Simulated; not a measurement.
## Geometry relaxation, with input and output: Rh (part 2 of 2)

Continued. System: Rh (4 atoms in the cell). Method: DFT PBE, scalar-relativistic, plane waves, PAW, no spin polarisation; cutoff 420 eV, 18×18×6 k-mesh, Gaussian smearing of 0.1 eV. The structure derives from a Materials Project entry. It belongs to a series of runs on one base structure; here: relaxed at -3 GPa.

Geometry of the input (Å; fractional positions):
```
2.7366  0.0000  0.0000
-1.3683  2.3700  0.0000
0.0000  0.0000  8.9265
Rh 0.0000  0.0000  0.0000
Rh 0.3333  0.6667  0.2500
Rh 0.0000  0.0000  0.5000
Rh 0.6667  0.3333  0.7500
```

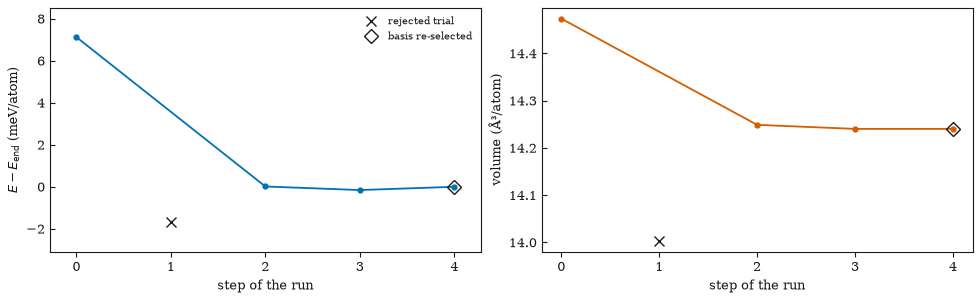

Progress of the relaxation, step by step (the first geometry is step 0 here and step 1 in the log).

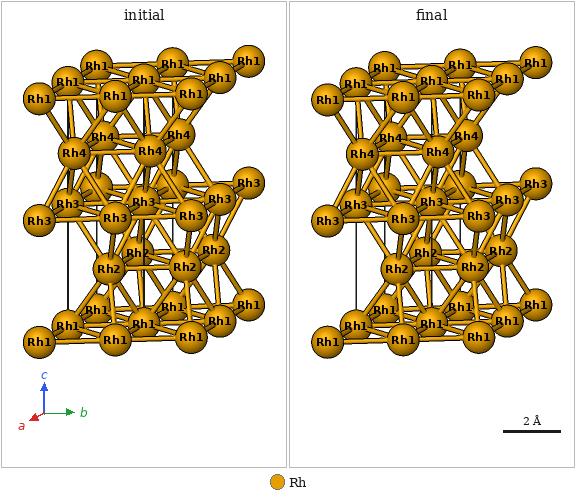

Before (left) and after (right) the relaxation, at one scale (ball-and-stick view of the cell of the calculation, repeated 2 × 2 × 1, seen slightly off an axis). No atom moves by more than 0.005 Å relative to the cell. The drawn cell changes as follows: a = b 2.737 → 2.722 Å (−0.5 %), c 8.927 → 8.878 Å (−0.5 %); the volume changes by −1.6 %. Among the contacts that change: Rh1–Rh2 2.734 → 2.719 Å, Rh1–Rh1 2.737 → 2.722 Å. The space group stays P6_3/mmc (No. 194). After 3 geometry steps the energy has fallen by 7.3 meV per atom. All forces vanish by symmetry, so only the cell relaxes. Pressure: −6.73 GPa at the start and −2.99 GPa at the end. The line search rejected the trial step at point 1 (counted from 0) and went back. A last SCF at the same geometry on a re-selected plane-wave basis shifts the energy by +0.2 meV per atom. (Atoms are counted from 1 in the order of the input.)

```
basis re-selected at this cell: Δ(F+E_penalty+E_count) = +6.191e-4 eV, ΔP = +0.005 GPa vs the last step (what re-selecting the basis moved, of the pressure what is left beyond the Pulay correction that the steps carried, after the strain that the cell walked since its last selection, with what the two solves' SCF thresholds leave and, on support functions, any second-order correction that the steps lacked; it is no measure of the basis error at this ecutwfc). This SCF's stress stands 9.73e-3 GPa from its target on what of the cell is left free (relax.cell.stress_tol is 8.00e-2 GPa) and its largest allowed force component is 2.78e-17 eV/Å (relax.f_tol is 8.00e-3 eV/Å): within both
SCF converged after 8 iterations
Free energy (F): -25611.488236 eV
Harris-Foulkes:  -25611.488236 eV  (|F-HF|=3.64e-12)
Internal energy: -25611.457661 eV  (E = F + TS)
E sigma→0 (E₀):  -25611.472949 eV
Entropy (-TS):   -0.030575 eV (-7.644 meV/atom)
Fermi energy:    21.430280 eV
--- Per-component energies (eV) ---
  E_band       = -398.945236
  E_kinetic    = 2289.632932
  E_local      = -6426.012270  (includes V_loc(G=0)·N_el)
  E_nonlocal   = 1418.364589
  E_hartree    = 2257.845685
  E_xc         = -886.318288
  E_vxc        = -1112.530798  (∫ρ·V_xc dr)
  E_paw        = -14347.442776  (= ΣΔE_a)
  E_vpaw       = -1084.094538  (= ΣTr[D̂ρ^β])
  E_aug_tail   = 0.003478  (compensation charges beyond the density's cutoff)
  E_ewald      = -9917.531011
  E_smearing   = -0.030575  (= −TS)
  E_closure    = 0.000000  (closes the sum)
  Σ components = -25611.488236   (vs F -25611.488236, Δ=0.00e0)
--- Forces (eV/Å), atoms counted from 1 ---
  atom   1  Rh     0.00000000     0.00000000     0.00000000
  atom   2  Rh    -0.00000000     0.00000000     0.00000000
  atom   3  Rh     0.00000000     0.00000000     0.00000000
  atom   4  Rh     0.00000000    -0.00000000     0.00000000
  max |Σ_I F_I| component: 9.25e-18 eV/Å
--- Stress (GPa, compression-positive) ---
       -2.990267      -0.000000       0.000000
       -0.000000      -2.990267       0.000000
        0.000000       0.000000      -2.990575
  P = ⅓ Tr σ = -2.9904 GPa (-29.904 kbar)
--- Band table (eV; the first three rows and the last of 148) ---
  k-point 0: bands = ["-57.3670", "-57.3268", "-57.3082", "-57.2677", "-25.5296", "-25.2135", "-25.2041", "-24.9703", "-24.9703", "-24.9350", "-24.9350", "-24.9118", "-24.9118", "-24.8778", "-24.8762", "-24.8762", "13.6931", "15.4530", "15.4708", "15.5660", "18.3604", "18.3967", "18.4203", "18.4203", "18.4635", "18.4635", "18.4890", "18.8247", "18.8247", "18.9312", "18.9312", "20.0506", "20.0506", "20.6097", "20.6097", "21.0885", "21.0885", "21.8213", "21.8213", "22.1801", "29.6764"]
  k-point 1: bands = ["-57.3654", "-57.3332", "-57.3018", "-57.2694", "-25.5188", "-25.2929", "-25.1240", "-24.9688", "-24.9688", "-24.9400", "-24.9400", "-24.9069", "-24.9069", "-24.8893", "-24.8777", "-24.8777", "13.7613", "15.1063", "15.5822", "15.6621", "18.1942", "18.4391", "18.4391", "18.4611", "18.4855", "18.4855", "18.7927", "18.7927", "18.8306", "18.8951", "18.8951", "20.0944", "20.0944", "20.5700", "20.5700", "21.1522", "21.1522", "21.7795", "21.7795", "21.9083", "30.0279"]
  k-point 2: bands = ["-57.3606", "-57.3436", "-57.2914", "-57.2742", "-25.4872", "-25.3705", "-25.0446", "-24.9644", "-24.9644", "-24.9490", "-24.9490", "-24.9228", "-24.8978", "-24.8978", "-24.8821", "-24.8821", "13.9616", "14.6802", "15.6259", "15.7123", "18.1959", "18.3847", "18.4914", "18.4914", "18.5411", "18.5411", "18.7225", "18.7225", "18.8057", "18.8057", "19.5301", "20.2049", "20.2049", "20.4718", "20.4718", "21.2274", "21.3066", "21.3066", "21.6622", "21.6622", "30.9476"]
  k-point 147: bands = ["-57.2546", "-57.2546", "-57.2361", "-57.2361", "-25.3754", "-25.3754", "-25.3560", "-25.3560", "-25.2574", "-25.2574", "-25.2500", "-25.2500", "-25.0507", "-25.0507", "-25.0446", "-25.0446", "16.5015", "16.5015", "17.0465", "17.0465", "17.3680", "17.3680", "17.5596", "17.5596", "18.4078", "18.4078", "18.4175", "18.4175", "19.7439", "19.7439", "20.4068", "20.4068", "21.5411", "21.5411", "21.7768", "21.7768", "28.1030", "28.1030", "28.2689", "28.2689", "28.9478"]
--- Relaxed structure (4 steps of the walk, 3 accepted, 1 SCFs on fresh bases) ---
  F+E_penalty+E_count = -25611.48823630 eV   max|allowed force component| = 2.776e-17 eV/Å   (the final SCF, on the basis selected at the relaxed cell)
  cell:  # Å, volume = 56.9614 Å³
    - [2.72191290572474, 2.8712378175947633e-11, 0.0]
    - [-1.3609564528872358, 2.3572457232319866, 0.0]
    - [0.0, 0.0, 8.877720880002475]
  atoms:
    - { symbol: Rh, position: [-1.9551428314787405e-34, -5.417565080102749e-35, 1.4046467372801795e-38] }
    - { symbol: Rh, position: [0.33333333333333337, 0.6666666666666669, 0.25] }
    - { symbol: Rh, position: [-1.8922634964325031e-34, -5.332915625730082e-35, 0.5] }
    - { symbol: Rh, position: [0.6666666666666667, 0.33333333333333337, 0.75] }
```

## Trajectory as extended XYZ (Å, eV, eV/Å), 5 frames, from step=1 to step=5
```
4
Lattice="2.7366 0.0000 0.0000 -1.3683 2.3700 0.0000 0.0000 0.0000 8.9265" Properties=species:S:1:pos:R:3:forces:R:3 step=1 energy=-25611.45972 pressure_GPa=-6.73
Rh    0.0000    0.0000    0.0000    0.0000   0.0000   0.0000
Rh    0.0000    1.5800    2.2316    0.0000   0.0000   0.0000
Rh    0.0000    0.0000    4.4633    0.0000   0.0000   0.0000
Rh    1.3683    0.7900    6.6949    0.0000   0.0000   0.0000
4
Lattice="2.7068 0.0000 0.0000 -1.3534 2.3442 0.0000 0.0000 0.0000 8.8280" Properties=species:S:1:pos:R:3:forces:R:3 step=2 energy=-25611.49496 pressure_GPa=1.21 accepted=F
Rh    0.0000    0.0000    0.0000    0.0000   0.0000   0.0000
Rh    0.0000    1.5628    2.2070    0.0000   0.0000   0.0000
Rh    0.0000    0.0000    4.4140    0.0000   0.0000   0.0000
Rh    1.3534    0.7814    6.6210    0.0000   0.0000   0.0000
4
Lattice="2.7225 0.0000 0.0000 -1.3612 2.3577 0.0000 0.0000 0.0000 8.8796" Properties=species:S:1:pos:R:3:forces:R:3 step=3 energy=-25611.48817 pressure_GPa=-3.14
Rh    0.0000    0.0000    0.0000    0.0000   0.0000   0.0000
Rh    0.0000    1.5718    2.2199    0.0000   0.0000   0.0000
Rh    0.0000    0.0000    4.4398    0.0000   0.0000   0.0000
Rh    1.3612    0.7859    6.6597    0.0000   0.0000   0.0000
4
Lattice="2.7219 0.0000 0.0000 -1.3610 2.3572 0.0000 0.0000 0.0000 8.8777" Properties=species:S:1:pos:R:3:forces:R:3 step=4 energy=-25611.48885 pressure_GPa=-3.00
Rh    0.0000    0.0000    0.0000    0.0000   0.0000   0.0000
Rh    0.0000    1.5715    2.2194    0.0000   0.0000   0.0000
Rh    0.0000    0.0000    4.4389    0.0000   0.0000   0.0000
Rh    1.3610    0.7857    6.6583    0.0000   0.0000   0.0000
4
Lattice="2.7219 0.0000 0.0000 -1.3610 2.3572 0.0000 0.0000 0.0000 8.8777" Properties=species:S:1:pos:R:3:forces:R:3 step=5 energy=-25611.48824 pressure_GPa=-2.99
Rh    0.0000    0.0000    0.0000    0.0000   0.0000   0.0000
Rh    0.0000    1.5715    2.2194    0.0000   0.0000   0.0000
Rh    0.0000    0.0000    4.4389    0.0000   0.0000   0.0000
Rh    1.3610    0.7857    6.6583    0.0000   0.0000   0.0000
```

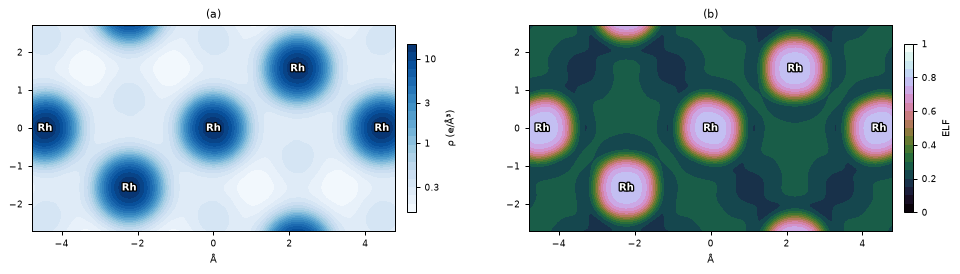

(a) valence electron density; (b) ELF on the (110) plane of the conventional cell. Atoms in the plane: Rh. Rh–Rh (2.72 Å): the density is about 0.35 e/Å³ at the midpoint; the ELF is about 0.25 at the midpoint (no shared electron pair). Away from the nuclei the density in this plane falls to 0.15 e/Å³ at its lowest. The strong features right at Rh lie inside the PAW spheres (semicore, d or f shells) and say nothing about bonding. The plotted fields are those of the smooth pseudo-waves, so they aren't physical inside the PAW spheres.

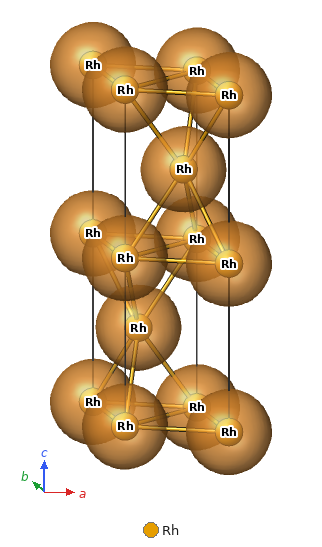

Isosurface of the valence pseudo-density at 0.5 e/Å³ (orange), seen slightly off an axis. Sticks mark near contacts. The outline is the cell set on symmetry axes. At this value the density breaks into separate islands; it holds about 85 % of the electrons treated as valence (semicore included). It is pinched off along the Rh–Rh (2.72 Å) contacts. On the grid the lowest density along these lines, outside the cores, is 0.35 e/Å³ (Rh–Rh, 2.72 Å).

Cost: the run behind this (4 atoms in its input) took 61 s on one thread of Intel Xeon Platinum 8488C (Sapphire Rapids), with a peak memory of 0.58 GiB. Command: `dft run input.yaml --threads 1 --pin off --max-ram 2560MiB --backend cpu --events-out ev --progress --plain --runs-dir out`. The host was shared, so the time is rough. The program was a development build.
